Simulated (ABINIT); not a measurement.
## Geometry relaxation of Pb (part 2 of 2)

Pb (P6₃/mmc, 2 atoms in the cell); Kohn-Sham DFT of a periodic cell, WC, JTH PAW PBE v2.0, no spin polarisation (ABINIT 10.8.3); cutoff 707.5 eV, 7×7×4 k-mesh, fermi-dirac of 0.05 eV. The structure derives from an entry of the Crystallography Open Database.

Geometry of the input (Å; fractional positions):
```
3.4800  0.0000  0.0000
-1.7400  3.0138  0.0000
0.0000  0.0000  5.5900
Pb 0.6667  0.3333  0.7500
Pb 0.3333  0.6667  0.2500
```

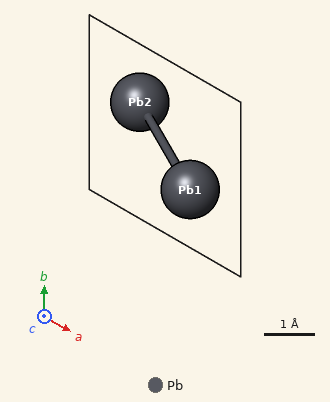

Fig. 1: The geometry at step 2 of the log (ball-and-stick view of the cell of the calculation, along the c axis; atoms are numbered from 1 in the order of the input).

### What the program printed, continued
```
 Cartesian coordinates (xcart) [bohr]
  3.29249770914970E+00  1.90092443740178E+00  7.92596127937314E+00
 -1.09121972987900E-09  3.80184887674976E+00  2.64198709074856E+00
 Reduced coordinates (xred)
  6.66666666330317E-01  3.33333332992061E-01  7.49999999662779E-01
  3.33333332996984E-01  6.66666666325395E-01  2.49999999662780E-01
 Cartesian forces (fcart) [Ha/bohr]; max,rms= 1.29845E-28 7.58898E-29 (free atoms)
  2.04453082440971E-29 -1.29845146400005E-28 -0.00000000000000E+00
 -2.04453082440971E-29  1.29845146400005E-28 -0.00000000000000E+00
 Gradient of E wrt nuclear positions in reduced coordinates (gred)
 -1.34632261157719E-28  8.07793566946316E-28 -0.00000000000000E+00
  1.34632261157719E-28 -8.07793566946316E-28 -0.00000000000000E+00
 Scale of Primitive Cell (acell) [bohr]
  6.58499542048184E+00  6.58499542057058E+00  1.05679483772492E+01
 Real space primitive translations (rprimd) [bohr]
  6.58499542048184E+00  0.00000000000000E+00  0.00000000000000E+00
 -3.29249771024092E+00  5.70277331804394E+00  0.00000000000000E+00
  0.00000000000000E+00  0.00000000000000E+00  1.05679483772492E+01
 Unitary Cell Volume (ucvol) [Bohr^3]=  3.96855377410262E+02
 Angles (23,13,12)= [degrees]
  9.00000000000000E+01  9.00000000000000E+01  1.19999999999554E+02
 Lengths [Bohr]
  6.58499542048184E+00  6.58499542057058E+00  1.05679483772492E+01
 Stress tensor in cartesian coordinates (strten) [Ha/bohr^3]
 -3.76105444751251E-05  0.00000000000000E+00  0.00000000000000E+00
  0.00000000000000E+00 -3.76105447746338E-05  0.00000000000000E+00
  0.00000000000000E+00  0.00000000000000E+00 -9.86158472396706E-06
 Total energy (etotal) [Ha]= -1.22503938758677E+02

 Difference of energy with previous step (new-old):
           Absolute (Ha)=-4.51387E-05
           Relative     =-3.68467E-07

--- Iteration: ( 3/60) Internal Cycle: (1/1)
--------------------------------------------------------------------------------

---SELF-CONSISTENT-FIELD CONVERGENCE--------------------------------------------

--- !BeginCycle
iteration_state: {dtset: 1, itime: 3, icycle: 1, }
solver: {iscf: 17, nstep: 100, nline: 4, wfoptalg: 10, }
tolerances: {tolvrs: 1.00E-09, }
...

     iter   Etot(hartree)      deltaE(h)  residm     nres2
 ETOT  1  -122.50899995585    -1.225E+02 1.467E-03 1.806E+00
 ETOT  2  -122.50391961772     5.080E-03 7.456E-05 8.991E-02
 ETOT  3  -122.50402981640    -1.102E-04 2.417E-05 2.157E-02
 ETOT  4  -122.50405408825    -2.427E-05 1.103E-05 8.813E-04
 ETOT  5  -122.50406227143    -8.183E-06 1.052E-06 1.464E-04
 ETOT  6  -122.50406249546    -2.240E-07 6.129E-07 5.561E-05
 ETOT  7  -122.50406241260     8.285E-08 1.763E-07 6.972E-06
 ETOT  8  -122.50406242810    -1.550E-08 1.948E-07 1.594E-06
 ETOT  9  -122.50406242830    -1.936E-10 6.504E-08 6.322E-07
 ETOT 10  -122.50406242732     9.733E-10 7.807E-08 2.249E-07
 ETOT 11  -122.50406242739    -7.090E-11 2.719E-08 7.253E-08
 ETOT 12  -122.50406242743    -3.439E-11 3.287E-08 6.798E-09
 ETOT 13  -122.50406242744    -1.231E-11 1.180E-08 8.653E-11

 At SCF step   13       nres2   =  8.65E-11 < tolvrs=  1.00E-09 =>converged.

 Cartesian components of stress tensor (hartree/bohr^3)
  sigma(1 1)= -3.07682698E-06  sigma(3 2)=  0.00000000E+00
  sigma(2 2)= -3.07682727E-06  sigma(3 1)=  0.00000000E+00
  sigma(3 3)=  5.06630312E-06  sigma(2 1)=  0.00000000E+00

--- !ResultsGS
iteration_state: {dtset: 1, itime: 3, icycle: 1, }
comment   : Summary of ground state results
lattice_vectors:
- [  6.6365136,   0.0000000,   0.0000000, ]
- [ -3.3182568,   5.7473893,   0.0000000, ]
- [  0.0000000,   0.0000000,  10.5700793, ]
lattice_lengths: [   6.63651,    6.63651,   10.57008, ]
lattice_angles: [ 90.000,  90.000, 120.000, ] # degrees, (23, 13, 12)
lattice_volume:   4.0317059E+02
convergence: {deltae: -1.231E-11, res2:  8.653E-11, residm:  1.180E-08, diffor: null, }
etotal    :  -1.22504062E+02
entropy   :   0.00000000E+00
fermie    :   2.73355615E-01
cartesian_stress_tensor: # hartree/bohr^3
- [ -3.07682698E-06,   0.00000000E+00,   0.00000000E+00, ]
- [  0.00000000E+00,  -3.07682727E-06,   0.00000000E+00, ]
- [  0.00000000E+00,   0.00000000E+00,   5.06630312E-06, ]
pressure_GPa:   1.0664E-02
xred      :
- [  6.6667E-01,   3.3333E-01,   7.5000E-01, Pb]
- [  3.3333E-01,   6.6667E-01,   2.5000E-01, Pb]
cartesian_forces: # hartree/bohr
- [ -4.05731895E-29,  -7.02748256E-29,  -0.00000000E+00, ]
- [  4.05731895E-29,   7.02748256E-29,  -0.00000000E+00, ]
force_length_stats: {min:   8.11463789E-29, max:   8.11463789E-29, mean:   8.11463789E-29, }
...

 Integrated electronic density in atomic spheres:
 ------------------------------------------------
 Atom  Sphere_radius  Integrated_density
    1        2.40264         11.38990142
    2        2.40264         11.38990142

---OUTPUT-----------------------------------------------------------------------

 Cartesian coordinates (xcart) [bohr]
  3.31825678166553E+00  1.91579644484284E+00  7.92755946009574E+00
 -1.09975691939881E-09  3.83159289164710E+00  2.64251981765562E+00
 Reduced coordinates (xred)
  6.66666666330317E-01  3.33333332992061E-01  7.49999999662779E-01
  3.33333332996984E-01  6.66666666325395E-01  2.49999999662780E-01
 Cartesian forces (fcart) [Ha/bohr]; max,rms= 7.02748E-29 4.68499E-29 (free atoms)
 -4.05731894701419E-29 -7.02748255861415E-29 -0.00000000000000E+00
  4.05731894701419E-29  7.02748255861415E-29 -0.00000000000000E+00
 Gradient of E wrt nuclear positions in reduced coordinates (gred)
  2.69264522315439E-28  2.69264522315439E-28  0.00000000000000E+00
 -2.69264522315439E-28 -2.69264522315439E-28 -0.00000000000000E+00
 Scale of Primitive Cell (acell) [bohr]
  6.63651356553057E+00  6.63651356562001E+00  1.05700792848803E+01
 Real space primitive translations (rprimd) [bohr]
  6.63651356553057E+00  0.00000000000000E+00  0.00000000000000E+00
 -3.31825678276529E+00  5.74738934041279E+00  0.00000000000000E+00
  0.00000000000000E+00  0.00000000000000E+00  1.05700792848803E+01
 Unitary Cell Volume (ucvol) [Bohr^3]=  4.03170594948693E+02
 Angles (23,13,12)= [degrees]
  9.00000000000000E+01  9.00000000000000E+01  1.19999999999554E+02
 Lengths [Bohr]
  6.63651356553057E+00  6.63651356562001E+00  1.05700792848803E+01
 Stress tensor in cartesian coordinates (strten) [Ha/bohr^3]
 -3.07682697544935E-06  0.00000000000000E+00  0.00000000000000E+00
  0.00000000000000E+00 -3.07682726684994E-06  0.00000000000000E+00
  0.00000000000000E+00  0.00000000000000E+00  5.06630311698092E-06
 Total energy (etotal) [Ha]= -1.22504062427440E+02

 Difference of energy with previous step (new-old):
           Absolute (Ha)=-1.23669E-04
           Relative     =-1.00951E-06

--- Iteration: ( 4/60) Internal Cycle: (1/1)
--------------------------------------------------------------------------------

---SELF-CONSISTENT-FIELD CONVERGENCE--------------------------------------------

--- !BeginCycle
iteration_state: {dtset: 1, itime: 4, icycle: 1, }
solver: {iscf: 17, nstep: 100, nline: 4, wfoptalg: 10, }
tolerances: {tolvrs: 1.00E-09, }
...

     iter   Etot(hartree)      deltaE(h)  residm     nres2
 ETOT  1  -122.50408430292    -1.225E+02 4.644E-01 1.337E-02
 ETOT  2  -122.50406828808     1.601E-05 1.163E-03 1.633E-03
 ETOT  3  -122.50406541841     2.870E-06 8.305E-05 8.330E-05
 ETOT  4  -122.50406546373    -4.532E-08 1.769E-05 1.427E-05
 ETOT  5  -122.50406561738    -1.537E-07 1.238E-06 2.638E-06
 ETOT  6  -122.50406562924    -1.185E-08 1.225E-08 1.093E-06
 ETOT  7  -122.50406562902     2.147E-10 7.192E-09 7.714E-08
 ETOT  8  -122.50406562930    -2.829E-10 1.079E-09 3.933E-08
 ETOT  9  -122.50406562925     5.808E-11 2.778E-10 7.786E-09
 ETOT 10  -122.50406562921     3.108E-11 4.731E-10 3.428E-09
 ETOT 11  -122.50406562922    -8.157E-12 1.500E-10 1.024E-09
 ETOT 12  -122.50406562922    -1.364E-12 2.084E-10 5.292E-10

 At SCF step   12       nres2   =  5.29E-10 < tolvrs=  1.00E-09 =>converged.

 Cartesian components of stress tensor (hartree/bohr^3)
  sigma(1 1)= -3.71672504E-07  sigma(3 2)=  0.00000000E+00
  sigma(2 2)= -3.71672795E-07  sigma(3 1)=  0.00000000E+00
  sigma(3 3)=  2.54154440E-06  sigma(2 1)=  0.00000000E+00

--- !ResultsGS
iteration_state: {dtset: 1, itime: 4, icycle: 1, }
comment   : Summary of ground state results
lattice_vectors:
- [  6.6428426,   0.0000000,   0.0000000, ]
- [ -3.3214213,   5.7528704,   0.0000000, ]
- [  0.0000000,   0.0000000,  10.5571004, ]
lattice_lengths: [   6.64284,    6.64284,   10.55710, ]
lattice_angles: [ 90.000,  90.000, 120.000, ] # degrees, (23, 13, 12)
lattice_volume:   4.0344395E+02
convergence: {deltae: -1.364E-12, res2:  5.292E-10, residm:  2.084E-10, diffor: null, }
etotal    :  -1.22504066E+02
entropy   :   0.00000000E+00
fermie    :   2.73127751E-01
cartesian_stress_tensor: # hartree/bohr^3
- [ -3.71672504E-07,   0.00000000E+00,   0.00000000E+00, ]
- [  0.00000000E+00,  -3.71672795E-07,   0.00000000E+00, ]
- [  0.00000000E+00,   0.00000000E+00,   2.54154440E-06, ]
pressure_GPa:  -1.7635E-02
xred      :
- [  6.6667E-01,   3.3333E-01,   7.5000E-01, Pb]
- [  3.3333E-01,   6.6667E-01,   2.5000E-01, Pb]
cartesian_forces: # hartree/bohr
- [ -8.10690663E-29,  -4.68052472E-29,  -0.00000000E+00, ]
- [  8.10690663E-29,   4.68052472E-29,  -0.00000000E+00, ]
force_length_stats: {min:   9.36104945E-29, max:   9.36104945E-29, mean:   9.36104945E-29, }
...

 Integrated electronic density in atomic spheres:
 ------------------------------------------------
 Atom  Sphere_radius  Integrated_density
    1        2.40264         11.39115296
    2        2.40264         11.39115296

---OUTPUT-----------------------------------------------------------------------

 Cartesian coordinates (xcart) [bohr]
  3.32142128454461E+00  1.91762347143070E+00  7.91782533016397E+00
 -1.10080594610477E-09  3.83524694482469E+00  2.63927510768128E+00
 Reduced coordinates (xred)
  6.66666666330317E-01  3.33333332992061E-01  7.49999999662779E-01
  3.33333332996984E-01  6.66666666325395E-01  2.49999999662780E-01
 Cartesian forces (fcart) [Ha/bohr]; max,rms= 8.10691E-29 5.40460E-29 (free atoms)
 -8.10690662696572E-29 -4.68052472328972E-29 -0.00000000000000E+00
  8.10690662696572E-29  4.68052472328972E-29 -0.00000000000000E+00
 Gradient of E wrt nuclear positions in reduced coordinates (gred)
  5.38529044630877E-28  1.91963689874199E-44  0.00000000000000E+00
 -5.38529044630877E-28 -1.91963689874199E-44 -0.00000000000000E+00
 Scale of Primitive Cell (acell) [bohr]
  6.64284257129084E+00  6.64284257138037E+00  1.05571004449654E+01
 Real space primitive translations (rprimd) [bohr]
  6.64284257129084E+00  0.00000000000000E+00  0.00000000000000E+00
 -3.32142128564542E+00  5.75287042018198E+00  0.00000000000000E+00
  0.00000000000000E+00  0.00000000000000E+00  1.05571004449654E+01
 Unitary Cell Volume (ucvol) [Bohr^3]=  4.03443948670444E+02
 Angles (23,13,12)= [degrees]
  9.00000000000000E+01  9.00000000000000E+01  1.19999999999554E+02
 Lengths [Bohr]
  6.64284257129084E+00  6.64284257138037E+00  1.05571004449654E+01
 Stress tensor in cartesian coordinates (strten) [Ha/bohr^3]
 -3.71672503997680E-07  0.00000000000000E+00  0.00000000000000E+00
  0.00000000000000E+00 -3.71672795101627E-07  0.00000000000000E+00
  0.00000000000000E+00  0.00000000000000E+00  2.54154440012914E-06
 Total energy (etotal) [Ha]= -1.22504065629224E+02

 Difference of energy with previous step (new-old):
           Absolute (Ha)=-3.20178E-06
           Relative     =-2.61361E-08

 At Broyd/MD step   4, gradients are converged :
  max grad (force/stress) = 2.5415E-04 < tolmxf= 5.0000E-04 ha/bohr (free atoms)

================================================================================

 ----iterations are completed or convergence reached----

 Mean square residual over all n,k,spin=   49.071E-14; max=  20.835E-11
 reduced coordinates (array xred) for    2 atoms
       0.666666666330      0.333333332992      0.749999999663
       0.333333332997      0.666666666325      0.249999999663
 rms dE/dt=  3.1092E-28; max dE/dt=  5.3853E-28; dE/dt below (all hartree)
    1       0.000000000000      0.000000000000      0.000000000000
    2      -0.000000000000      0.000000000000      0.000000000000

 cartesian coordinates (angstrom) at end:
    1      1.75762045039679     1.01476263948540     4.18993272179080
    2     -0.00000000058252     2.02952528000973     1.39664423934099

 cartesian forces (hartree/bohr) at end:
    1     -0.00000000000000    -0.00000000000000    -0.00000000000000
    2      0.00000000000000     0.00000000000000    -0.00000000000000
 frms,max,avg= 5.4046044E-29 8.1069066E-29   0.000E+00  0.000E+00  0.000E+00 h/b

 cartesian forces (eV/Angstrom) at end:
    1     -0.00000000000000    -0.00000000000000    -0.00000000000000
    2      0.00000000000000     0.00000000000000    -0.00000000000000
 frms,max,avg= 2.7791593E-27 4.1687390E-27   0.000E+00  0.000E+00  0.000E+00 e/A
 length scales=  6.642842571291  6.642842571380 10.557100444965 bohr
              =  3.515240901959  3.515240902006  5.586576964900 angstroms
 Fermi (or HOMO) energy (hartree) =   0.27313   Average Vxc (hartree)=  -0.35343
 Eigenvalues (hartree) for nkpt=  24  k points:
 kpt#   1, nband= 18, wtk=  0.00510, kpt=  0.0000  0.0000  0.0000 (reduced coord)
  -0.35781   -0.35597   -0.35569   -0.35569   -0.35479   -0.35479   -0.35370   -0.35370
  -0.34646   -0.34646   -0.16827   -0.02332    0.11327    0.46293    0.46293    0.53251
   0.53251    0.56587
      occupation numbers for kpt#   1
   2.00000    2.00000    2.00000    2.00000    2.00000    2.00000    2.00000    2.00000
   2.00000    2.00000    2.00000    2.00000    2.00000    0.00000    0.00000    0.00000
   0.00000    0.00000
 prteigrs : prtvol=0 or 1, do not print more k-points.

 Fermi (or HOMO) energy (eV) =   7.43218   Average Vxc (eV)=  -9.61743
 Eigenvalues (   eV  ) for nkpt=  24  k points:
 kpt#   1, nband= 18, wtk=  0.00510, kpt=  0.0000  0.0000  0.0000 (reduced coord)
  -9.73652   -9.68638   -9.67873   -9.67873   -9.65431   -9.65431   -9.62464   -9.62464
  -9.42769   -9.42769   -4.57880   -0.63465    3.08226   12.59694   12.59694   14.49030
  14.49030   15.39809
 prteigrs : prtvol=0 or 1, do not print more k-points.

--- !EnergyTerms
iteration_state     : {dtset: 1, itime: 4, icycle: 1, }
comment             : Components of total free energy in Hartree
kinetic             :  1.01165730942194E+01
hartree             :  3.46710296619459E+01
xc                  : -5.03263406394157E+00
Ewald energy        : -9.65113847875076E+01
psp_core            :  3.26815877159083E+00
local_psp           : -1.13466993962128E+02
PAW spherical_terms :  4.44514336573337E+01
internal            : -1.22503817628487E+02
'-kT*entropy'       : -2.44277872832888E-04
total_energy        : -1.22504061906360E+02
total_energy_eV     : -3.33350534523552E+03
...

--- !EnergyTermsDC
iteration_state     : {dtset: 1, itime: 4, icycle: 1, }
comment             : '"Double-counting" decomposition of free energy'
band_energy         : -6.43073207176850E+00
Ewald energy        : -9.65113847875076E+01
psp_core            :  3.26815877159083E+00
xc_dc               : -3.42736811746508E+01
PAW spherical_terms :  1.14438179109846E+01
internal            : -1.22503821351351E+02
'-kT*entropy'       : -2.44277872832888E-04
total_energy_dc     : -1.22504065629224E+02
total_energy_dc_eV  : -3.33350544653983E+03
...

--- !EnergyTermsWithPAWCore
iteration_state     : {dtset: 1, itime: 4, icycle: 1, }
comment             : 'Components of total free energy, including PAW core contributions'
Total energy        : -4.17614414078609E+04
Total energy DC     : -4.17614414115838E+04
Total energy (eV)   : -1.13638671233821E+06
Total energy DC (eV): -1.13638671243951E+06
...

 Cartesian components of stress tensor (hartree/bohr^3)
  sigma(1 1)= -3.71672504E-07  sigma(3 2)=  0.00000000E+00
  sigma(2 2)= -3.71672795E-07  sigma(3 1)=  0.00000000E+00
  sigma(3 3)=  2.54154440E-06  sigma(2 1)=  0.00000000E+00

-Cartesian components of stress tensor (GPa)         [Pressure= -1.7635E-02 GPa]
- sigma(1 1)= -1.09349826E-02  sigma(3 2)=  0.00000000E+00
- sigma(2 2)= -1.09349912E-02  sigma(3 1)=  0.00000000E+00
- sigma(3 3)=  7.47748178E-02  sigma(2 1)=  0.00000000E+00

== END DATASET(S) ==============================================================
================================================================================

 -outvars: echo values of variables after computation  --------
            acell      6.6428425713E+00  6.6428425714E+00  1.0557100445E+01 Bohr
           etotal     -1.2250406563E+02
            fcart     -8.1069066270E-29 -4.6805247233E-29 -0.0000000000E+00
                       8.1069066270E-29  4.6805247233E-29 -0.0000000000E+00
            rprim      1.0000000000E+00  0.0000000000E+00  0.0000000000E+00
                      -4.9999999999E-01  8.6602540379E-01  0.0000000000E+00
                       0.0000000000E+00  0.0000000000E+00  1.0000000000E+00
           strten     -3.7167250400E-07 -3.7167279510E-07  2.5415444001E-06
                       0.0000000000E+00  0.0000000000E+00  0.0000000000E+00
           xangst      1.7576204504E+00  1.0147626395E+00  4.1899327218E+00
                      -5.8252141991E-10  2.0295252800E+00  1.3966442393E+00
             xred      6.6666666633E-01  3.3333333299E-01  7.4999999966E-01
                       3.3333333300E-01  6.6666666633E-01  2.4999999966E-01
 Calculation completed.
```

### Trajectory as extended XYZ (Å, eV, eV/Å), 4 frames, from step=0 to step=3
```
2
Lattice="3.4800 0.0000 0.0000 -1.7400 3.0138 0.0000 0.0000 0.0000 5.5900" Properties=species:S:1:pos:R:3:forces:R:3 step=0 energy=-3333.50077
Pb    1.7400    1.0046    4.1925    0.0000   0.0000   0.0000
Pb    0.0000    2.0092    1.3975    0.0000   0.0000   0.0000
2
Lattice="3.4846 0.0000 0.0000 -1.7423 3.0178 0.0000 0.0000 0.0000 5.5923" Properties=species:S:1:pos:R:3:forces:R:3 step=1 energy=-3333.50199
Pb    1.7423    1.0059    4.1942    0.0000   0.0000   0.0000
Pb    0.0000    2.0119    1.3981    0.0000   0.0000   0.0000
2
Lattice="3.5119 0.0000 0.0000 -1.7559 3.0414 0.0000 0.0000 0.0000 5.5934" Properties=species:S:1:pos:R:3:forces:R:3 step=2 energy=-3333.50536
Pb    1.7559    1.0138    4.1951    0.0000   0.0000   0.0000
Pb    0.0000    2.0276    1.3984    0.0000   0.0000   0.0000
2
Lattice="3.5152 0.0000 0.0000 -1.7576 3.0443 0.0000 0.0000 0.0000 5.5866" Properties=species:S:1:pos:R:3:forces:R:3 step=3 energy=-3333.50545
Pb    1.7576    1.0148    4.1899    0.0000   0.0000   0.0000
Pb    0.0000    2.0295    1.3966    0.0000   0.0000   0.0000
```

### Key numbers

```tsv
quantity	value
outcome	converged
space group (tolerance 0.01 Å)	P6₃/mmc (194)
electrons treated	28
free energy	−3333.5054 eV
Fermi energy	7.432 eV
gap on the k-point mesh	none (metallic)
pressure	−0.02 GPa
final volume	59.78 Å³
largest force (length of the vector) at the end	under 0.001 eV/Å
final cell	a = 3.515 Å, b = 3.515 Å, c = 5.587 Å, α = 90.00°, β = 90.00°, γ = 120.00°
hardware	1 thread of Arm Neoverse V2, 24 GiB of memory available, shared host
```

Spin–orbit coupling is left out, which matters for Pb.
